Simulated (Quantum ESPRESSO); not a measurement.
# Molecular dynamics of CO2 (part 1 of 4)

System: CO2 (P1, 6 atoms in the cell).
Method: Kohn-Sham DFT of a periodic cell, revPBE, GBRV 1.5 PBE, no spin polarisation (Quantum ESPRESSO 7.5).

The structure derives from a Materials Project entry.

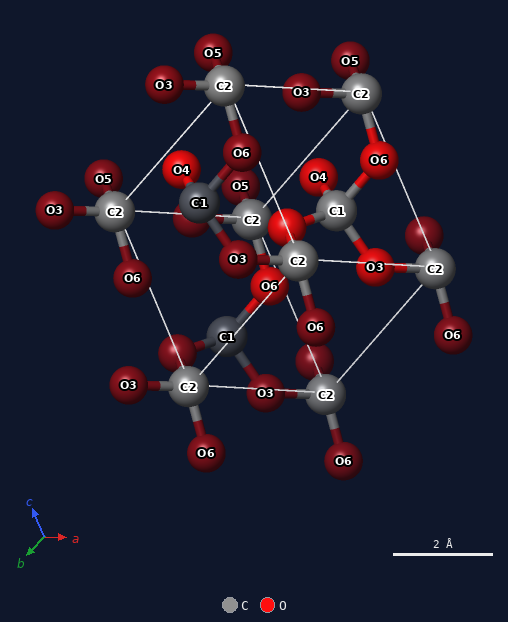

The starting structure (ball-and-stick view of the cell of the calculation, seen at an oblique angle; neighbours outside the cell are drawn fainter; atoms are numbered from 1 in the order of the input). An atom can appear more than once, as a periodic image. Near neighbours in the periodic cell (some may lie outside the picture): C has 4 O at 1.16 to 1.40 Å; C has 3 O at 1.40 Å; O has 2 C at 1.40 Å; O has 1 C at 1.16 Å.

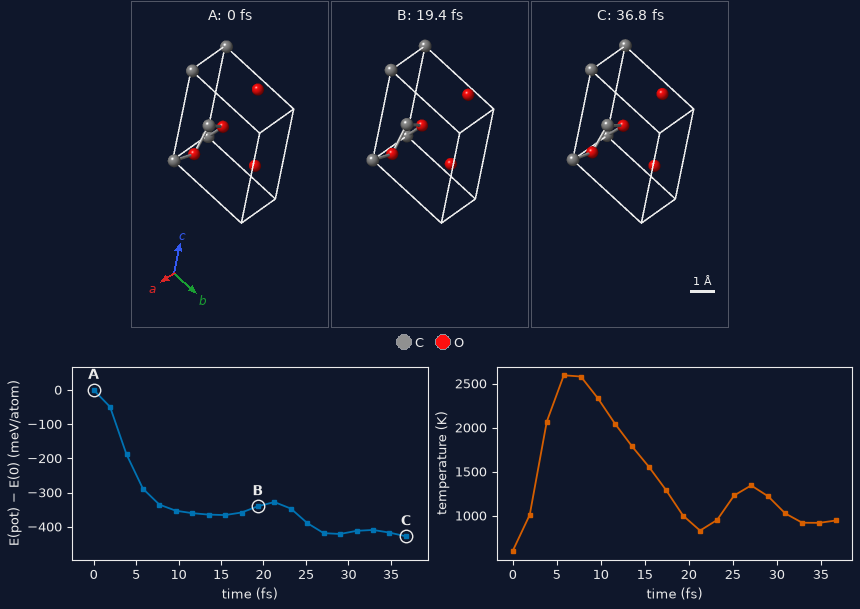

Frames of the molecular dynamics (ball-and-stick, simulation cell, seen slightly off an axis) above the curves, on which the letters mark them. The trajectory kept here has 20 frames over 36.767 fs. The temperature starts at 600 K, ranges from 600 to 2594 K and averages 1039 K over the second half. The potential energy ends 427.9 meV/atom below its first value. With the common drift removed, the root-mean-square displacement is 0.14 Å, and O4 has moved furthest (0.29 Å).

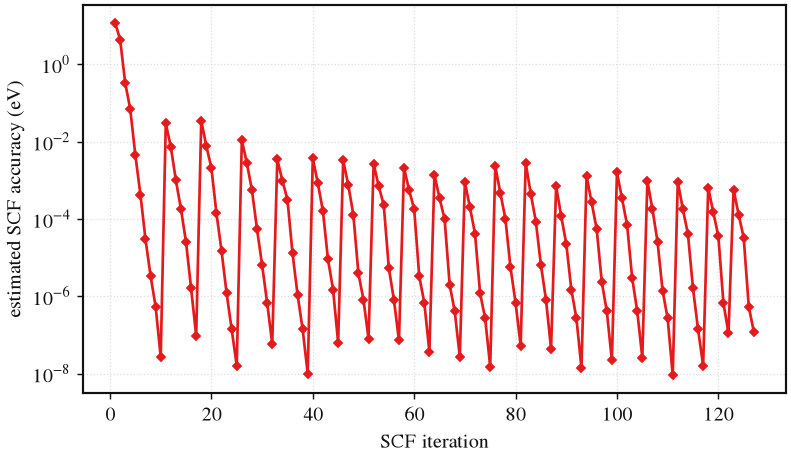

Convergence of the self-consistent field: estimated SCF accuracy against the iteration. The field takes 127 iterations in all.

These pictures come from the run below.

## The input
```
&CONTROL
  calculation = 'md'
  prefix = 'pwscf'
  outdir = './tmp'
  pseudo_dir = './pseudo'
  tprnfor = .true.
  disk_io = 'low'
  nstep = 20
  dt = 40
/
&SYSTEM
  ibrav = 0
  nat = 6
  ntyp = 2
  ecutwfc = 45
  ecutrho = 360
  nbnd = 24
  input_dft = 'revpbe'
  occupations = 'smearing'
  smearing = 'mp'
  degauss = 0.01469973
  nosym = .true.
/
&ELECTRONS
  conv_thr = 1d-08
  electron_maxstep = 120
  mixing_beta = 0.5
/
&IONS
  ion_temperature = 'berendsen'
  tempw = 600
  nraise = 5
  pot_extrapolation = 'second_order'
  wfc_extrapolation = 'second_order'
/
ATOMIC_SPECIES
C     12.0110 c_pbe_v1.2.uspp.F.UPF
O     15.9990 o_pbe_v1.2.uspp.F.UPF
CELL_PARAMETERS angstrom
  -1.9747270000    1.9747270000    3.0140580000
   1.9747270000   -1.9747270000    3.0140580000
   1.9747270000    1.9747270000   -3.0140580000
ATOMIC_POSITIONS crystal
C      0.7520609600    0.2705083800    0.5051182900
C      0.0020609600    0.0205083800    0.0051182900
O      0.7118589600    0.1455083800    0.0899162900
O      0.0298972000    0.5224581100    0.8896105700
O      0.3770609600    0.3107103800    0.4203202900
O      0.8770609600    0.9803063800    0.5899162900
K_POINTS automatic
4 4 5 0 0 0
```

Command:
```bash
OMP_NUM_THREADS=1 pw.x -in pw.in > pw.out
```

## The program's output
```
This program is part of the open-source Quantum ESPRESSO suite
     for quantum simulation of materials; please cite
         "P. Giannozzi et al., J. Phys.:Condens. Matter 21 395502 (2009);
         "P. Giannozzi et al., J. Phys.:Condens. Matter 29 465901 (2017);
         "P. Giannozzi et al., J. Chem. Phys. 152 154105 (2020);
          URL
     in publications or presentations arising from this work. More details at

     IMPORTANT: XC functional enforced from input :
     Exchange-correlation= REVPBE
                           (   1   4   4   4   0   0   0)
     Any further DFT definition will be discarded
     Please, verify this is what you really want

     G-vector sticks info
     --------------------
     sticks:   dense  smooth     PW     G-vecs:    dense   smooth      PW
     Sum        1721     863    277                36619    12897    2293

     Using Slab Decomposition

     bravais-lattice index     =            0
     lattice parameter (alat)  =       7.7648  a.u.
     unit-cell volume          =     317.2651 (a.u.)^3
     number of atoms/cell      =            6
     number of atomic types    =            2
     number of electrons       =        32.00
     number of Kohn-Sham states=           24
     kinetic-energy cutoff     =      45.0000  Ry
     charge density cutoff     =     360.0000  Ry
     scf convergence threshold =      1.0E-08
     mixing beta               =       0.5000
     number of iterations used =            8  plain     mixing
     energy convergence thresh.=      0.0E+00
     force convergence thresh. =      0.0E+00
     Exchange-correlation= REVPBE
                           (   1   4   4   4   0   0   0)
     nstep                     =           20

     celldm(1)=   7.764829  celldm(2)=   0.000000  celldm(3)=   0.000000
     celldm(4)=   0.000000  celldm(5)=   0.000000  celldm(6)=   0.000000

     crystal axes: (cart. coord. in units of alat)
               a(1) = (  -0.480589   0.480589   0.733531 )
               a(2) = (   0.480589  -0.480589   0.733531 )
               a(3) = (   0.480589   0.480589  -0.733531 )

     reciprocal axes: (cart. coord. in units 2 pi/alat)
               b(1) = ( -0.000000  1.040390  0.681634 )
               b(2) = (  1.040390 -0.000000  0.681634 )
               b(3) = (  1.040390  1.040390  0.000000 )

     PseudoPot. # 1 for C  read from file:
     c_pbe_v1.2.uspp.F.UPF
     Pseudo is Ultrasoft + core correction, Zval =  4.0
     Generated by new atomic code, or converted to UPF format
     Using radial grid of  721 points,  4 beta functions with:
                l(1) =   0
                l(2) =   0
                l(3) =   1
                l(4) =   1
     Q(r) pseudized with  8 coefficients,  rinner =    1.100   1.100   1.100

     PseudoPot. # 2 for O  read from file:
     o_pbe_v1.2.uspp.F.UPF
     Pseudo is Ultrasoft + core correction, Zval =  6.0
     Generated by new atomic code, or converted to UPF format
     Using radial grid of  737 points,  5 beta functions with:
                l(1) =   0
                l(2) =   0
                l(3) =   1
                l(4) =   1
                l(5) =   2
     Q(r) pseudized with  8 coefficients,  rinner =    0.900   0.900   0.900
                                                       0.900   0.900

     atomic species   valence    mass     pseudopotential
     C                 4.00    12.01100     C ( 1.00)
     O                 6.00    15.99900     O ( 1.00)

     No symmetry found

   Cartesian axes

     site n.     atom                  positions (alat units)
         1        C      tau(   1) = (   0.0113254   0.4741834   0.3795665  )
         2        C      tau(   2) = (   0.0113254  -0.0064058   0.0128009  )
         3        O      tau(   3) = (  -0.2289692   0.3153948   0.5629493  )
         4        O      tau(   4) = (   0.6642567   0.1908178  -0.2473872  )
         5        O      tau(   5) = (   0.1701140   0.2338888   0.1961837  )
         6        O      tau(   6) = (   0.3331261   0.2338888   0.9297149  )

     number of k points=    42  Methfessel-Paxton smearing, width (Ry)=  0.0147
                       cart. coord. in units 2pi/alat
        k(    1) = (   0.0000000   0.0000000   0.0000000), wk =   0.0250000
        k(    2) = (   0.2080779   0.2080779   0.0000000), wk =   0.0500000
        k(    3) = (   0.4161558   0.4161558   0.0000000), wk =   0.0500000
        k(    4) = (   0.2600974  -0.0000000   0.1704086), wk =   0.0500000
        k(    5) = (   0.4681753   0.2080779   0.1704086), wk =   0.0500000
        k(    6) = (   0.6762532   0.4161558   0.1704086), wk =   0.0500000
        k(    7) = (  -0.1560584  -0.4161558   0.1704086), wk =   0.0500000
        k(    8) = (   0.0520195  -0.2080779   0.1704086), wk =   0.0500000
        k(    9) = (  -0.5201948   0.0000000  -0.3408171), wk =   0.0250000
        k(   10) = (  -0.3121169   0.2080779  -0.3408171), wk =   0.0500000
        k(   11) = (  -0.1040390   0.4161558  -0.3408171), wk =   0.0500000
        k(   12) = (  -0.0000000   0.2600974   0.1704086), wk =   0.0500000
        k(   13) = (   0.2080779   0.4681753   0.1704086), wk =   0.0500000
        k(   14) = (   0.4161558   0.6762532   0.1704086), wk =   0.0500000
        k(   15) = (  -0.4161558  -0.1560584   0.1704086), wk =   0.0500000
        k(   16) = (  -0.2080779   0.0520195   0.1704086), wk =   0.0500000
        k(   17) = (   0.2600974   0.2600974   0.3408171), wk =   0.0500000
        k(   18) = (   0.4681753   0.4681753   0.3408171), wk =   0.0500000
        k(   19) = (   0.6762532   0.6762532   0.3408171), wk =   0.0500000
        k(   20) = (  -0.1560584  -0.1560584   0.3408171), wk =   0.0500000
        k(   21) = (   0.0520195   0.0520195   0.3408171), wk =   0.0500000
        k(   22) = (  -0.5201948   0.2600974  -0.1704086), wk =   0.0500000
        k(   23) = (  -0.3121169   0.4681753  -0.1704086), wk =   0.0500000
        k(   24) = (  -0.1040390   0.6762532  -0.1704086), wk =   0.0500000
        k(   25) = (  -0.9363506  -0.1560584  -0.1704086), wk =   0.0500000
        k(   26) = (  -0.7282727   0.0520195  -0.1704086), wk =   0.0500000
        k(   27) = (  -0.2600974   0.2600974   0.0000000), wk =   0.0500000
        k(   28) = (  -0.0520195   0.4681753   0.0000000), wk =   0.0500000
        k(   29) = (   0.1560584   0.6762532   0.0000000), wk =   0.0500000
        k(   30) = (  -0.6762532  -0.1560584   0.0000000), wk =   0.0500000
        k(   31) = (  -0.4681753   0.0520195   0.0000000), wk =   0.0500000
        k(   32) = (   0.0000000  -0.5201948  -0.3408171), wk =   0.0250000
        k(   33) = (   0.2080779  -0.3121169  -0.3408171), wk =   0.0500000
        k(   34) = (   0.4161558  -0.1040390  -0.3408171), wk =   0.0500000
        k(   35) = (   0.2600974  -0.5201948  -0.1704086), wk =   0.0500000
        k(   36) = (   0.4681753  -0.3121169  -0.1704086), wk =   0.0500000
        k(   37) = (   0.6762532  -0.1040390  -0.1704086), wk =   0.0500000
        k(   38) = (  -0.1560584  -0.9363506  -0.1704086), wk =   0.0500000
        k(   39) = (   0.0520195  -0.7282727  -0.1704086), wk =   0.0500000
        k(   40) = (  -0.5201948  -0.5201948  -0.6816343), wk =   0.0250000
        k(   41) = (  -0.3121169  -0.3121169  -0.6816343), wk =   0.0500000
        k(   42) = (  -0.1040390  -0.1040390  -0.6816343), wk =   0.0500000

     Dense  grid:    36619 G-vectors     FFT dimensions: (  48,  48,  48)

     Smooth grid:    12897 G-vectors     FFT dimensions: (  36,  36,  36)

     Check: negative core charge=   -0.000002

     Initial potential from superposition of free atoms

     starting charge      31.9999, renormalised to      32.0000
     Starting wfcs are   24 randomized atomic wfcs

     Self-consistent Calculation

     iteration #  1     ecut=    45.00 Ry     beta= 0.50
     Davidson diagonalization with overlap
     ethr =  1.00E-02,  avg # of iterations =  4.1

     total energy              =    -151.55505714 Ry
     estimated scf accuracy    <       0.88428903 Ry

     iteration #  2     ecut=    45.00 Ry     beta= 0.50
     Davidson diagonalization with overlap
     ethr =  2.76E-03,  avg # of iterations =  2.0

     total energy              =    -151.75692709 Ry
     estimated scf accuracy    <       0.32178563 Ry

     iteration #  3     ecut=    45.00 Ry     beta= 0.50
     Davidson diagonalization with overlap
     ethr =  1.01E-03,  avg # of iterations =  1.0

     total energy              =    -151.81664556 Ry
     estimated scf accuracy    <       0.02446575 Ry

     iteration #  4     ecut=    45.00 Ry     beta= 0.50
     Davidson diagonalization with overlap
     ethr =  7.65E-05,  avg # of iterations =  3.6

     total energy              =    -151.82086344 Ry
     estimated scf accuracy    <       0.00508046 Ry

     iteration #  5     ecut=    45.00 Ry     beta= 0.50
     Davidson diagonalization with overlap
     ethr =  1.59E-05,  avg # of iterations =  2.5

     total energy              =    -151.82144284 Ry
     estimated scf accuracy    <       0.00033038 Ry

     iteration #  6     ecut=    45.00 Ry     beta= 0.50
     Davidson diagonalization with overlap
     ethr =  1.03E-06,  avg # of iterations =  3.5

     total energy              =    -151.82149752 Ry
     estimated scf accuracy    <       0.00003154 Ry

     iteration #  7     ecut=    45.00 Ry     beta= 0.50
     Davidson diagonalization with overlap
     ethr =  9.86E-08,  avg # of iterations =  2.0

     total energy              =    -151.82150176 Ry
     estimated scf accuracy    <       0.00000219 Ry

     iteration #  8     ecut=    45.00 Ry     beta= 0.50
     Davidson diagonalization with overlap
     ethr =  6.85E-09,  avg # of iterations =  2.0

     total energy              =    -151.82150223 Ry
     estimated scf accuracy    <       0.00000025 Ry

     iteration #  9     ecut=    45.00 Ry     beta= 0.50
     Davidson diagonalization with overlap
     ethr =  7.72E-10,  avg # of iterations =  2.0

     total energy              =    -151.82150230 Ry
     estimated scf accuracy    <       0.00000004 Ry

     iteration # 10     ecut=    45.00 Ry     beta= 0.50
     Davidson diagonalization with overlap
     ethr =  1.36E-10,  avg # of iterations =  2.0

     End of self-consistent calculation

          k = 0.0000 0.0000 0.0000 (  1589 PWs)   bands (ev):

   -19.5258 -15.1600 -13.7321 -13.1313  -8.3220  -4.8118  -3.9501  -1.9745
    -0.2297   0.8846   2.7046   3.0884   3.4708   4.1183   4.2101   6.0777
     9.7746  13.1246  14.1899  15.0828  17.3881  18.1079  19.2849  19.8223

          k = 0.2081 0.2081 0.0000 (  1627 PWs)   bands (ev):

   -19.2754 -15.6304 -13.8248 -13.1934  -7.9480  -5.0602  -3.7039  -1.5127
    -0.5291   1.1649   2.5790   3.0991   3.6589   3.8895   4.2097   5.8854
     9.4971  13.5044  14.6694  15.1223  17.5471  18.1003  19.2998  19.8440

          k = 0.4162 0.4162 0.0000 (  1618 PWs)   bands (ev):

   -18.7277 -16.4486 -13.9368 -13.3916  -7.2553  -5.5318  -3.1125  -0.9228
    -0.7018   0.8102   2.0956   2.8317   3.9795   4.3232   4.6548   5.7642
     9.1842  13.8667  15.0382  15.5055  16.6171  17.9285  19.0509  19.9222

          k = 0.2601-0.0000 0.1704 (  1619 PWs)   bands (ev):

   -19.3027 -15.4239 -13.8925 -13.3748  -8.0643  -4.6018  -3.6687  -1.9649
    -0.1551   1.3153   2.5473   2.7821   3.5457   4.0928   4.3299   5.0773
    10.4493  13.3501  14.3723  14.8346  17.3572  18.3533  19.5073  19.9033

          k = 0.4682 0.2081 0.1704 (  1621 PWs)   bands (ev):

   -18.9611 -15.9756 -13.9905 -13.4785  -7.6634  -4.8456  -3.4518  -1.3187
    -0.4408   1.1229   2.4113   2.7358   3.6756   4.0479   4.5342   5.3487
     9.9180  13.6245  14.5276  15.3074  16.9225  18.6621  19.4947  20.1013

          k = 0.6763 0.4162 0.1704 (  1619 PWs)   bands (ev):

   -18.5912 -16.6100 -13.9119 -13.6040  -6.9862  -5.1316  -3.1282  -1.4707
    -0.3704   0.9179   1.9908   2.5443   4.0274   4.3466   4.6580   5.3262
     9.4931  13.9515  14.8110  15.5808  16.3775  18.1604  19.2585  19.9995

          k =-0.1561-0.4162 0.1704 (  1618 PWs)   bands (ev):

   -18.8396 -16.3860 -13.8231 -13.4524  -7.1100  -4.8593  -3.3835  -1.8765
    -0.1649   1.2287   1.7346   3.1398   3.4560   4.1794   4.5042   4.9867
     9.5613  13.9464  15.0805  15.5317  17.1337  18.1075  18.7376  19.8848

          k = 0.0520-0.2081 0.1704 (  1617 PWs)   bands (ev):

   -19.2589 -15.6635 -13.7942 -13.3549  -7.7205  -4.5363  -3.6846  -2.3198
    -0.0659   1.3360   2.4734   2.9997   3.4960   3.8699   4.3014   4.9400
    10.2056  13.5417  14.3979  15.1777  17.2764  18.3759  19.1002  19.7674

          k =-0.5202 0.0000-0.3408 (  1614 PWs)   bands (ev):

   -19.0348 -15.7588 -14.0675 -13.5431  -7.8527  -4.4142  -3.3454  -1.5861
     0.1263   0.8041   2.0103   2.7527   3.4351   3.8773   4.5329   5.3512
    10.5575  13.1992  14.5986  15.1068  17.0239  19.1572  19.4834  20.0550

          k =-0.3121 0.2081-0.3408 (  1617 PWs)   bands (ev):

   -18.9378 -16.0216 -13.9855 -13.5821  -7.4737  -4.4319  -3.3065  -1.9987
     0.0801   1.3245   1.8261   2.5446   3.4867   4.1232   4.5184   5.0244
    10.4450  13.4976  14.3317  15.2769  16.8534  19.0391  19.3139  19.7997

          k =-0.1040 0.4162-0.3408 (  1618 PWs)   bands (ev):

   -18.7110 -16.5597 -13.7966 -13.6090  -6.9651  -4.3336  -3.2872  -2.3349
     0.2701   1.2194   1.7172   2.8194   3.4937   3.7308   4.4091   4.6617
    10.2041  14.0123  14.8024  15.4705  17.0377  18.3144  18.8386  20.0333

          k =-0.0000 0.2601 0.1704 (  1619 PWs)   bands (ev):

   -19.2697 -15.3789 -14.3022 -13.1399  -7.7313  -4.6936  -3.9026  -1.6792
    -0.2505   1.1937   2.0928   2.9464   3.4998   4.0855   4.1739   6.0476
     9.7146  13.4697  14.3791  15.3993  17.2828  18.0844  18.6658  20.0478

          k = 0.2081 0.4682 0.1704 (  1621 PWs)   bands (ev):

   -18.8951 -16.0502 -14.3276 -13.2208  -7.3064  -4.9762  -3.5334  -1.2435
    -0.3835   0.7190   2.0798   3.1112   3.7824   4.0502   4.3319   5.9858
     9.4288  13.6008  14.7908  15.1906  17.3380  18.0455  19.1557  19.7579

          k = 0.4162 0.6763 0.1704 (  1619 PWs)   bands (ev):
```

Time and hardware: the revPBE dynamics run behind this (6 atoms in its input) took 3.5 min (wall time) on one thread of Intel Xeon 6975P-C (Granite Rapids). The host was shared with other jobs.
